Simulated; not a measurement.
# TiIN (Pmmn): reference runs

Aim: a first look at TiIN with PBE, on the cell as given and on a disturbed one.

All numbers are computed with an electronic-structure code; they aren't measurements. Logs are shortened: lines on timing, memory, paths and dates and some standing lists are left out, and cuts for length are marked.

### 1 Starting point

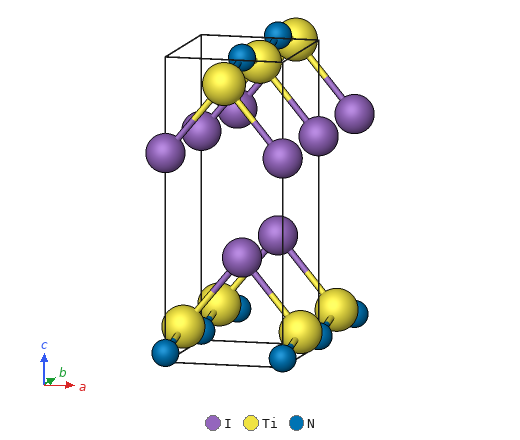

The structure, seen slightly off an axis (iodine purple, titanium yellow, nitrogen blue).

### 2 Single point, PBE

Input file input.yaml:

```yaml
crystal:
  lattice:
    - [3.515, 0.0, 0.0]
    - [0.0, 3.941, 0.0]
    - [0.0, 0.0, 8.955]
  atoms:
    - { symbol: I, position: [0.0, 0.0, 0.685] }
    - { symbol: I, position: [0.5, 0.5, 0.315] }
    - { symbol: Ti, position: [0.5, 0.0, 0.92] }
    - { symbol: Ti, position: [0.0, 0.5, 0.08] }
    - { symbol: "N", position: [0.0, 0.0, 0.03] }
    - { symbol: "N", position: [0.5, 0.5, 0.97] }
hamiltonian:
  xc: pbe
  pseudopotentials: { kind: paw }
kpoints:
  mp_grid: { grid: [8, 7, 3] }
scf:
  occupations: { method: fermi_dirac, width: 0.05 }
output:
  forces: true
  stress: true
  eigenvalues: true
  write_density: true
  write_potential: true
  elf: true
  volumetric_format: npy
```

Potentials or basis: built-in PAW.

On the command line:

```
$ dft run input.yaml --threads 2 --pin off --max-ram 5120MiB --backend cpu --events-out ev --progress --plain --runs-dir out
```

The log of the run:

```text
Warning: RAYON_NUM_THREADS=2 ignored (pool sized by the plan → 2); use --threads N
Engine: dft, aarch64-unknown-linux-gnu
Pseudopotentials: kind: paw
Pseudopotential: I, paw, valence charge 17, recommended cutoff 420 eV (normal), I.paw
Pseudopotential: Ti, paw, valence charge 12, recommended cutoff 420 eV (normal), Ti.paw
Pseudopotential: N, paw, valence charge 5, recommended cutoff 420 eV (normal), N.paw
Functional definition: PBE
  parameter kappa = 0.804
  parameter beta = 0.06672455060314922
  exchange = pbe_x(kappa = kappa, mu = beta*pi^2/3)
  correlation = pbe_c(beta = beta)
Crystal: 6 atoms, lattice volume = 124.050 Å³
Basis set: ecut = 420 eV, 2427 PW (Γ), exchange–correlation on 48×54×120 points (8 copies of the dense FFT grid, shifted against one another)
Bands: 41, of which v1, the nominal top of the filled ones, is band 34 counted from 1 (33 counted from 0)
Symmetry: 8 space group operations
Space group: Pmmn (ITA 59), of the structure as read, at distance tolerance 5.0e-5 Å
k-points: 40 of 168
Non-local potential: I, projectors of the file, l = 0: 2, l = 1: 2, l = 2: 2, l = 3: 2
Non-local potential: Ti, projectors of the file, l = 0: 3, l = 1: 2, l = 2: 3, l = 3: 1
Non-local potential: N, projectors of the file, l = 0: 2, l = 1: 2, l = 2: 1
PAW form: soft (Blöchl's): semilocal exchange-correlation on the pseudo side does not see the compensation charge
PAW one-centre angular grid: I, 590 points (default); XC on 64 Gauss nodes
PAW one-centre angular grid: Ti, 590 points (default); XC on 64 Gauss nodes
PAW one-centre angular grid: N, 110 points (default); XC on 64 Gauss nodes
Initial density: superposition of atomic densities (neutral atoms: chi_scale 0, normalization atom), corrected by the library's trained network
Initial wavefunctions: pseudopotential atomic-orbital guess
Functional: x = pbe(κ = 0.804, μ = 0.2195149727645171), c = pbe(β = 0.06672455060314922)
SCF iter   1: F=—  HF=-20799.971350 eV  |F-HF|=—  |Δ(HF+E_count)|=         —  Δρ=2.32e-3  dr2=2.87e-3  ethr=1.77e-3  ⟨swp⟩=6.8  Hψ=6719  notcnv=0
preconditioner: auto → Kerker (q_TF=auto, 2.468 Å⁻¹)  [metal: Δε(μ)=0.076 eV  Ē_g=7.656 eV  σ=0.050 eV  W_gap=0.33  n_scr=30 (ndim 8)  ℏωp=18.9 eV  f_vac=0.084  D(μ)=0.20/eV (n_scr^D=0)]
SCF iter   2: F=—  HF=-20799.972877 eV  |F-HF|=—  |Δ(HF+E_count)|=   1.53e-3  Δρ=1.36e-3  dr2=1.25e-3  ethr=4.22e-6  ⟨swp⟩=2.0  Hψ=3270  notcnv=0
SCF iter   3: F=—  HF=-20799.974020 eV  |F-HF|=—  |Δ(HF+E_count)|=   1.14e-3  Δρ=7.15e-4  dr2=7.49e-4  ethr=1.85e-6  ⟨swp⟩=2.3  Hψ=2446  notcnv=0
SCF iter   4: F=—  HF=-20799.973985 eV  |F-HF|=—  |Δ(HF+E_count)|=   3.46e-5  Δρ=2.37e-4  dr2=8.71e-5  ethr=1.10e-6  ⟨swp⟩=2.0  Hψ=2193  notcnv=0
SCF iter   5: F=—  HF=-20799.973983 eV  |F-HF|=—  |Δ(HF+E_count)|=   2.59e-6  Δρ=1.11e-4  dr2=2.57e-5  ethr=1.28e-7  ⟨swp⟩=2.4  Hψ=2434  notcnv=0
SCF iter   6: F=—  HF=-20799.973989 eV  |F-HF|=—  |Δ(HF+E_count)|=   5.91e-6  Δρ=4.33e-5  dr2=3.88e-6  ethr=3.78e-8  ⟨swp⟩=2.0  Hψ=2151  notcnv=0
SCF iter   7: F=—  HF=-20799.973990 eV  |F-HF|=—  |Δ(HF+E_count)|=   1.54e-6  Δρ=1.82e-5  dr2=6.29e-7  ethr=5.70e-9  ⟨swp⟩=2.0  Hψ=2323  notcnv=0
SCF iter   8: F=-20799.973990 eV  HF=-20799.973990 eV  |F-HF|=5.18e-8  |Δ(HF+E_count)|=   2.59e-7  Δρ=5.43e-6  dr2=6.74e-8  ethr=1.47e-10  ⟨swp⟩=11.1  Hψ=11910  notcnv=0
SCF 1 converged in 8 iterations: F = -20799.973990 eV  dr2 = 6.74e-8
SCF converged after 8 iterations
Free energy (F): -20799.973990 eV
Harris-Foulkes:  -20799.973990 eV  (|F-HF|=5.18e-8)
Internal energy: -20799.972397 eV  (E = F + TS)
E sigma→0 (E₀):  -20799.973194 eV
Entropy (-TS):   -0.001594 eV (-0.266 meV/atom)
Fermi energy:    8.634826 eV
--- Per-component energies (eV) ---
  E_band       = -1115.673731
  E_kinetic    = 1186.943227
  E_local      = -7514.173534  (includes V_loc(G=0)·N_el)
  E_nonlocal   = -80.048736
  E_hartree    = 3578.738886
  E_xc         = -574.393664
  E_vxc        = -658.063527  (∫ρ·V_xc dr)
  E_paw        = -11978.855260  (= ΣΔE_a)
  E_vpaw       = -1207.812123  (= ΣTr[D̂ρ^β])
  E_aug_tail   = 0.000359  (compensation charges beyond the density's cutoff)
  E_ewald      = -5418.183676
  E_smearing   = -0.001594  (= −TS)
  E_closure    = -0.000000  (closes the sum)
  Σ components = -20799.973990   (vs F -20799.973990, Δ=0.00e0)
--- Forces (eV/Å), atoms counted from 1 ---
  atom   1  I      0.00000000     0.00000000    -0.80722921
  atom   2  I     -0.00000000    -0.00000000     0.80722921
  atom   3  Ti    -0.00000000     0.00000000     0.73327923
  atom   4  Ti     0.00000000    -0.00000000    -0.73327923
  atom   5  N     -0.00000000    -0.00000000     0.42439716
  atom   6  N      0.00000000     0.00000000    -0.42439716
  max |Σ_I F_I| component: 5.55e-17 eV/Å
--- Stress (GPa, compression-positive) ---
        4.344651       0.000000      -0.000000
        0.000000       0.904011       0.000000
       -0.000000       0.000000       6.168979
  P = ⅓ Tr σ = 3.8059 GPa (38.059 kbar)
--- Band table (eV; the first three rows and the last of 40) ---
  k-point 0: bands = ["-48.7996", "-48.7341", "-36.0213", "-36.0210", "-36.0198", "-36.0198", "-35.9603", "-35.9602", "-35.9502", "-35.9498", "-35.9416", "-35.9415", "-25.1535", "-25.1477", "-25.0500", "-25.0394", "-24.9188", "-24.8796", "-6.3538", "-4.9244", "-4.2027", "-4.1335", "3.5724", "4.1176", "4.2498", "4.5509", "5.6941", "5.9256", "7.1396", "7.1877", "7.2612", "7.8668", "8.1080", "8.6249", "8.7071", "10.3679", "10.7024", "10.7488", "11.2843", "11.2924", "12.5470"]
  k-point 1: bands = ["-48.7996", "-48.7341", "-36.0213", "-36.0210", "-36.0198", "-36.0198", "-35.9603", "-35.9602", "-35.9502", "-35.9498", "-35.9416", "-35.9415", "-25.1535", "-25.1477", "-25.0500", "-25.0394", "-24.9188", "-24.8796", "-6.3486", "-4.9296", "-4.3406", "-3.9868", "3.3389", "4.1177", "4.2501", "4.8867", "5.8828", "5.9155", "6.7703", "7.0549", "7.4358", "7.9824", "8.0785", "8.4924", "8.7071", "10.4087", "10.6050", "10.7488", "11.1781", "11.3839", "12.6644"]
  k-point 2: bands = ["-48.7962", "-48.7372", "-36.0213", "-36.0210", "-36.0198", "-36.0198", "-35.9604", "-35.9603", "-35.9502", "-35.9499", "-35.9413", "-35.9412", "-25.1663", "-25.1610", "-25.0412", "-25.0214", "-24.9234", "-24.8878", "-6.2164", "-4.8933", "-4.1423", "-4.0787", "3.4362", "4.2153", "4.2543", "4.5047", "5.6057", "5.6805", "6.7387", "6.9567", "7.1059", "7.6471", "7.9096", "8.3394", "9.3133", "10.2028", "10.5116", "10.7309", "10.7781", "11.5107", "12.6489"]
  k-point 39: bands = ["-48.7609", "-48.7609", "-36.0232", "-36.0232", "-36.0123", "-36.0123", "-35.9626", "-35.9626", "-35.9502", "-35.9502", "-35.9381", "-35.9381", "-25.2244", "-25.2244", "-25.0806", "-25.0806", "-24.8978", "-24.8978", "-4.6922", "-4.6922", "-3.2307", "-3.2307", "2.9556", "2.9556", "4.4303", "4.4303", "5.1539", "5.1539", "5.6249", "5.6249", "6.4871", "6.4871", "6.7380", "6.7380", "9.8168", "9.8168", "10.4882", "10.4882", "11.4343", "11.4343", "11.6939"]
```

It took 8.3 s on 2 threads of Arm Neoverse V1, shared host; peak memory 0.48 GiB.

Results:

```
Free energy            : -20799.9740 eV
Pressure               : 3.8 GPa
Largest force          : 0.807 eV/Å
Band gap on the k mesh : 0.08 eV, direct
```

Forces in eV/Å, atoms in the order of the input:
```
I    0.000  0.000 -0.807
I    0.000  0.000  0.807
Ti   0.000  0.000  0.733
Ti   0.000  0.000 -0.733
N    0.000  0.000  0.424
N    0.000  0.000 -0.424
```

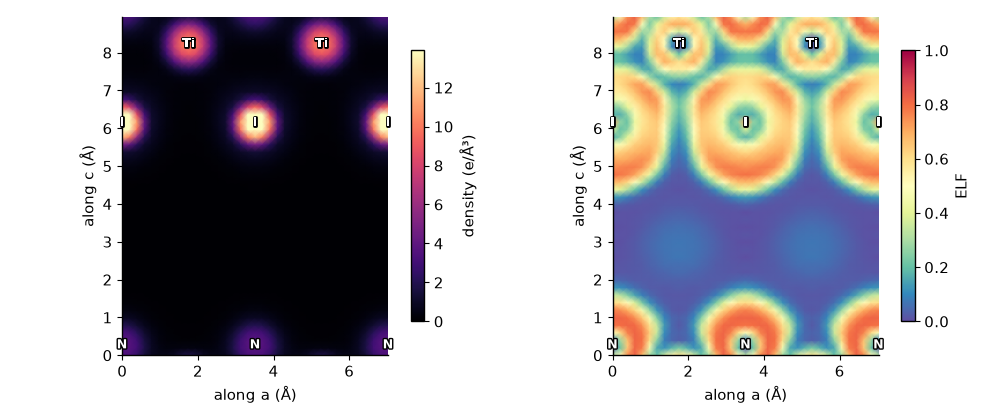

Density (left) and ELF (right) in the ac plane at y = 0.000 (fractional), which holds I and Ti and N. Only atoms in the plane are labelled; the density scale stops at 13.91 e/Å³. Both are smooth PAW fields of the valence electrons: close to the nuclei they are not physical.

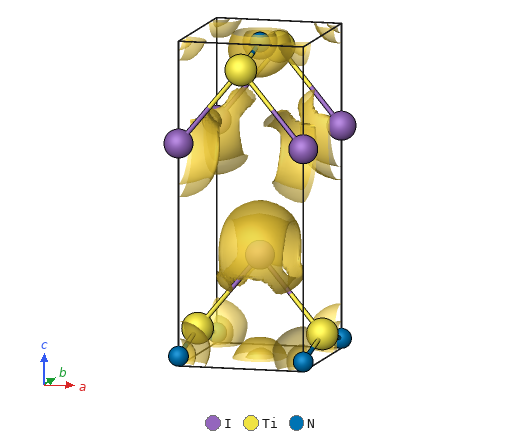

Surface of ELF = 0.74, just under the lower of the main maxima, in one cell; it is cut at the cell's faces.

ELF peaks at 0.84 in the shell around N, 0.7 Å from N; 0.80 beside I, off the lines to its neighbours, 1.4 Å from I; 0.76 on the I–Ti line, 1.3 Å from I.

Caveat: odd divisions of the mesh miss points on the zone boundary, where band edges often lie, so the gap on the mesh can be too wide; spin-orbit coupling is left out, which moves the levels of the heavy elements; this functional lacks dispersion, which binds the layers, so pressure and spacing across them come out too large. A k mesh can miss the band edges.

### 3 Single point, PBE (atoms moved at random, drawn with an rms of 0.05 Å)

Input file input.yaml:

```yaml
crystal:
  lattice:
    - [3.515, 0.0, 0.0]
    - [0.0, 3.941, 0.0]
    - [0.0, 0.0, 8.955]
  atoms:
    - { symbol: I, position: [0.004009, 5.3e-05, 0.687853] }
    - { symbol: I, position: [0.502429, 0.510929, 0.316884] }
    - { symbol: Ti, position: [0.485631, -0.006225, 0.921512] }
    - { symbol: Ti, position: [-0.004263, 0.509116, 0.077794] }
    - { symbol: "N", position: [0.006232, -0.006948, 0.034491] }
    - { symbol: "N", position: [0.481074, 0.490587, 0.973788] }
hamiltonian:
  xc: pbe
  pseudopotentials: { kind: paw }
kpoints:
  mp_grid: { grid: [8, 7, 3] }
scf:
  occupations: { method: fermi_dirac, width: 0.05 }
output:
  forces: true
  stress: true
  eigenvalues: true
```

Potentials or basis: built-in PAW.

On the command line:

```
$ dft run input.yaml --threads 2 --pin off --max-ram 5120MiB --backend cpu --events-out ev --progress --plain --runs-dir out
```

Wall time 21 s (2 threads of Arm Neoverse V1, shared host); peak memory 0.57 GiB.

Results (log left out):

- Free energy: -20799.9041 eV
- Pressure: 4.5 GPa
- Largest force: 1.349 eV/Å
- Band gap on the k mesh: 0.21 eV, indirect (least direct gap 0.25 eV)

Forces in eV/Å, atoms in the order of the input:
```
I   -0.151 -0.032 -0.913
I   -0.094 -0.039  0.612
Ti   0.296  0.148  0.994
Ti  -0.181 -0.465  0.232
N   -0.786  0.136  0.034
N    0.915  0.253 -0.959
```

Stress tensor (GPa, compression positive):
```
 5.09  0.03 -0.86
 0.03  2.08 -0.55
-0.86 -0.55  6.46
```

Levels at points of the mesh, in eV from the valence-band top:
| k point | band 32 | band 33 | band 34 | band 35 | band 36 | band 37 |
| --- | --- | --- | --- | --- | --- | --- |
| (0.00, 0.00, 0.00) | -0.64 | -0.46 | 0.00 | 0.25 | 1.87 | 2.10 |
| (-0.50, 0.00, 0.00) | -1.47 | -0.41 | -0.19 | 1.60 | 1.74 | 1.91 |

Caveat: odd divisions of the mesh miss points on the zone boundary, where band edges often lie, so the gap on the mesh can be too wide; spin-orbit coupling is left out, which moves the levels of the heavy elements.
